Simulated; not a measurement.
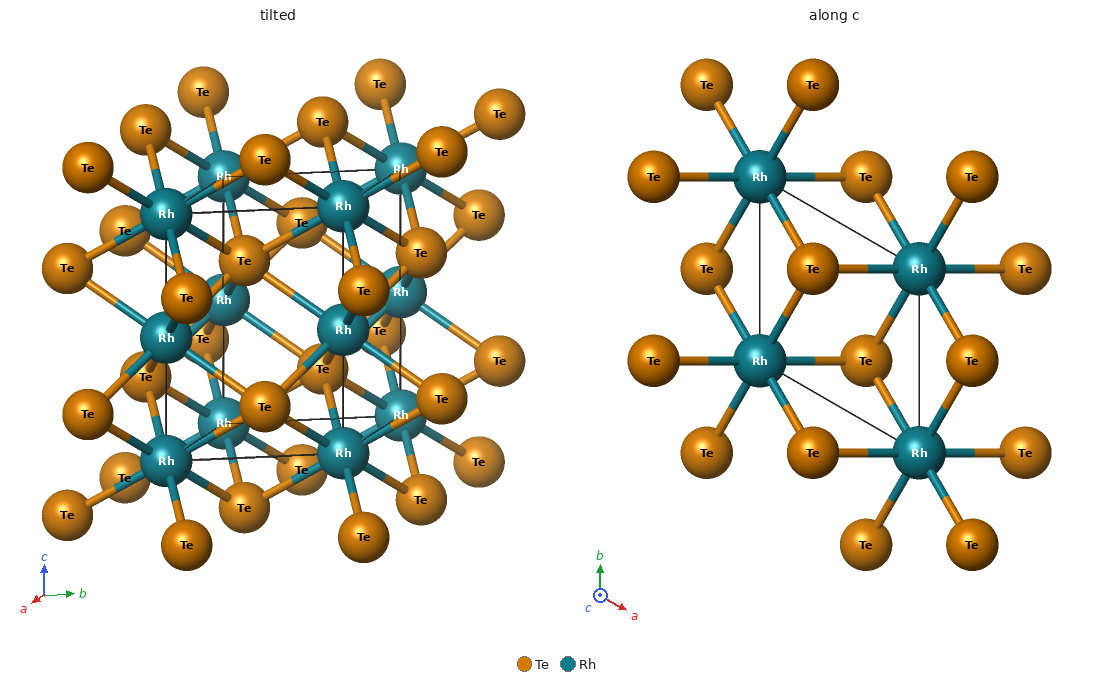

Shown here is a ball-and-stick view of the crystal, taken slightly off an axis and along the c axis. Atoms at the boundary of the conventional unit cell (the box) are drawn once for each face, edge or corner they touch. A few atoms beyond the faces are included. Cell: a = 4.06 Å, b = 4.06 Å, c = 5.70 Å, α = 90.00°, β = 90.00°, γ = 120.00°.

Its origin is a structure as deposited in the Crystallography Open Database. Earlier steps of the study may have refined or changed the cell and positions. It was run through an electronic-structure code as a DFT input.

Describe the arrangement of the atoms.

The stoichiometry is TeRh. The structure has P6_3/mmc (No. 194) symmetry and a primitive hexagonal lattice. In terms of structure types, this is nickel arsenide (NiAs) type. Atoms per cell: 4 (2 Te, 2 Rh). Each Te atom is coordinated by six Rh in a distorted trigonal prismatic arrangement at about 2.7 Å. Each Rh atom is coordinated by six Te in a distorted octahedral arrangement at about 2.7 Å. Some metal-metal contacts may not be counted. The bonds build a three-dimensional framework.

Results below were computed with an electronic-structure code, DFT r2SCAN, scalar-relativistic, plane waves, PAW; the settings were plane waves to 500 eV, k-grid 12×12×8, Gaussian smearing of 0.1 eV, no spin polarisation.

Predict the gap.

No gap: in this calculation bands cross the Fermi level.

Predict the Bader charges.

Te +0.16 e; Rh -0.16 e.

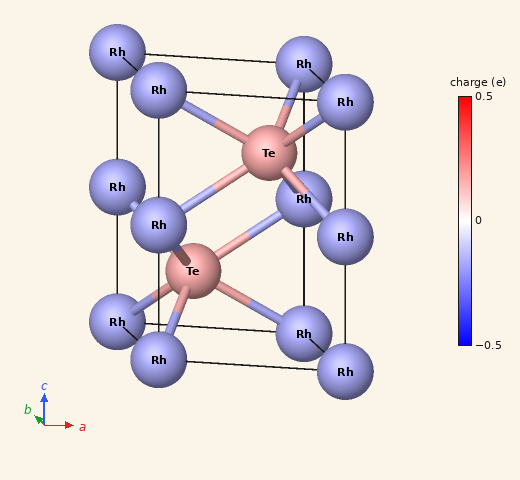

The atoms coloured by those charges. The run's cell of 4 atoms is drawn.

Is this the optimised geometry for these settings?

No. All forces vanish to within 0.01 eV/Å. The pressure is -2.3 GPa, so the cell would contract.

Timing: the r2SCAN single point behind this (4 atoms in its input) took 2.5 min on one thread of Arm Neoverse V2. The command was `dft run input.yaml --threads 1 --pin off --max-ram 2560MiB --backend cpu --events-out ev --progress --plain --runs-dir out`. The host was shared, and the program was a development build.
